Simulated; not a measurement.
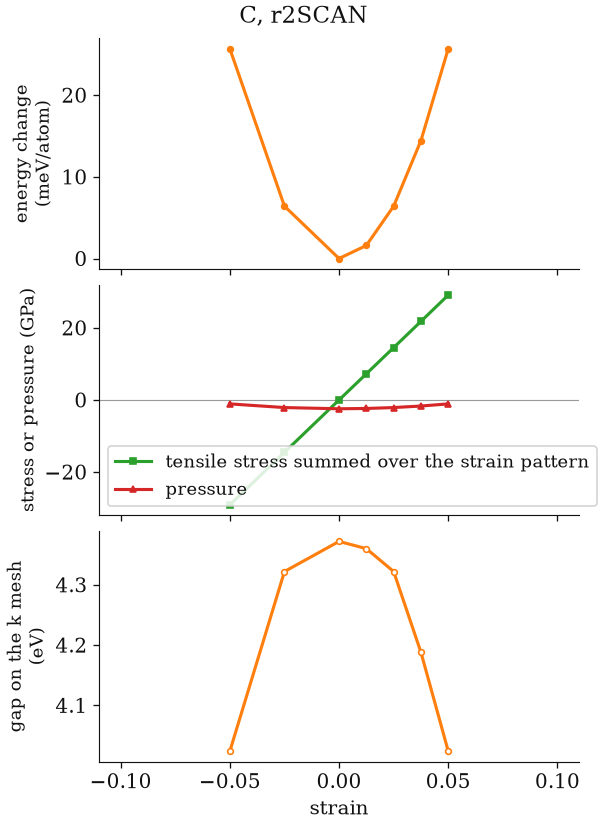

The plot gives the computed energy change, tensile stress summed over the strain pattern, pressure and gap on the k mesh against strain for C, space group Fd-3m (No. 227).

Structure:
```xyz
2
Lattice="0.0000 1.7834 1.7834 1.7834 0.0000 1.7834 1.7834 1.7834 0.0000" Properties=species:S:1:pos:R:3 pbc="T T T"
C     1.7834    1.7834    1.7834
C     2.6751    2.6751    2.6751
```

How it was computed, with an electronic-structure code: homogeneous strain of a crystal along one Voigt pattern with engineering shear, fractional coordinates fixed, by plane-wave density functional theory with PAW datasets, free energies less that of the undisturbed cell, pressure positive in compression; scalar-relativistic. Level: r2SCAN, no spin polarisation.

```csv
setting,value
wave cutoff,500 eV
k mesh,12×12×12
occupations,Gaussian
smearing width,0.05 eV
k shift,"(0, 0, 0) (mesh steps)"
start,as given
strain pattern,"(0, 0, 0, 1, 0, 0) (xx yy zz yz xz xy with engineering shear)"
```

The points at strain −0.075, −0.025, 0.05 and 0.1 follow from computed ones by symmetry.

The points at strain −0.1000, −0.0750, 0.0625, 0.0750, 0.0875 and 0.1000 are left out of the plot. What values does the calculation give there?

```json
{"strain": "-0.1000", "energy change (meV/atom)": "103", "tensile stress summed over the strain pattern (GPa)": "-59", "pressure (GPa)": "2.994", "gap on the k mesh (eV)": "3.064"}
{"strain": "-0.0750", "energy change (meV/atom)": "58", "tensile stress summed over the strain pattern (GPa)": "-44", "pressure (GPa)": "0.608", "gap on the k mesh (eV)": "3.540"}
{"strain": "0.0625", "energy change (meV/atom)": "40", "tensile stress summed over the strain pattern (GPa)": "36", "pressure (GPa)": "-0.326", "gap on the k mesh (eV)": "3.781"}
{"strain": "0.0750", "energy change (meV/atom)": "58", "tensile stress summed over the strain pattern (GPa)": "44", "pressure (GPa)": "0.608", "gap on the k mesh (eV)": "3.540"}
{"strain": "0.0875", "energy change (meV/atom)": "79", "tensile stress summed over the strain pattern (GPa)": "51", "pressure (GPa)": "1.714", "gap on the k mesh (eV)": "3.301"}
{"strain": "0.1000", "energy change (meV/atom)": "103", "tensile stress summed over the strain pattern (GPa)": "59", "pressure (GPa)": "2.994", "gap on the k mesh (eV)": "3.064"}
```

Limits of the calculation: reference crystal is not relaxed.

Cost: 8 of the runs behind this (r2SCAN single point; inputs of 2 atoms) needed 1.4 to 5.8 s of wall time each (median 4.9 s), on one thread of AMD EPYC (Zen 3) or Intel Xeon Platinum 8259CL (Skylake/Cascade Lake). Launch command: `dft run input.yaml --threads 1 --pin off --max-ram 2560MiB --backend cpu --events-out ev --progress --plain --runs-dir out`. The hosts were shared, so the times are rough. The program was a development build.
